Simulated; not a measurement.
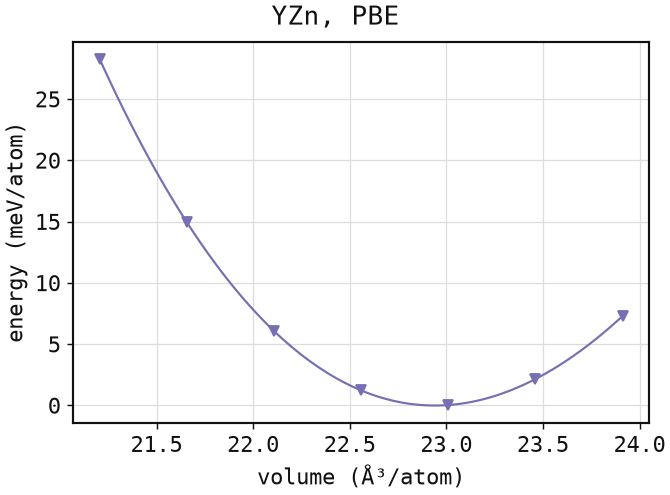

Plotted: energy against volume for YZn, space group Pm-3m (No. 221).

Starting cell:
```cif
data_structure
_symmetry_space_group_name_H-M 'P 1'
_symmetry_Int_Tables_number 1
_cell_length_a 3.5600
_cell_length_b 3.5600
_cell_length_c 3.5600
_cell_angle_alpha 90.000
_cell_angle_beta 90.000
_cell_angle_gamma 90.000
_cell_volume 45.12
loop_
_atom_site_label
_atom_site_type_symbol
_atom_site_fract_x
_atom_site_fract_y
_atom_site_fract_z
_atom_site_occupancy
Y1 Y 0.00000 0.00000 0.00000 1
Zn1 Zn 0.50000 0.50000 0.50000 1
```

How it was computed, with an electronic-structure code: all-electron LAPW DFT, no spin polarisation; energies at scaled volumes of the given cell, shape and fractions fixed, counted from the fit's minimum, third-order Birch-Murnaghan fit. Level: PBE.

- k mesh: 8×8×8
- occupations: Fermi–Dirac
- smearing width: 0.05 eV
- potentials: all electron LAPW, scalar relativistic
- program settings: basis error eV/atom 0.0005

This calculation gives: equilibrium volume 22.94 Å³/atom and bulk modulus 60.8 GPa.

Now Zn is replaced by Cu on all its sites, which gives YCu in the same structure. How do these quantities change?

The equilibrium volume falls from 22.94 to 21.07 Å³/atom (−8.2 %) and the bulk modulus rises from 60.8 to 69.7 GPa (+15 %).

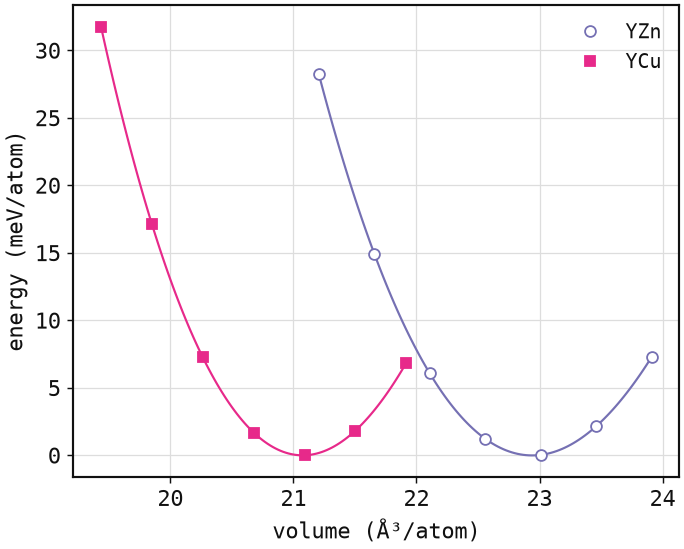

The two results together.

V0 and the bulk modulus come from third-order Birch–Murnaghan fits.

Run times: of two timed runs behind this (PBE equation of state; inputs of 2 atoms), the shorter took 39 s of wall time and the longer 45 s, on one thread of AMD EPYC 9R14 (Zen 4) or Intel Xeon 6975P-C (Granite Rapids). The hosts were shared with other jobs. The program was a development build.
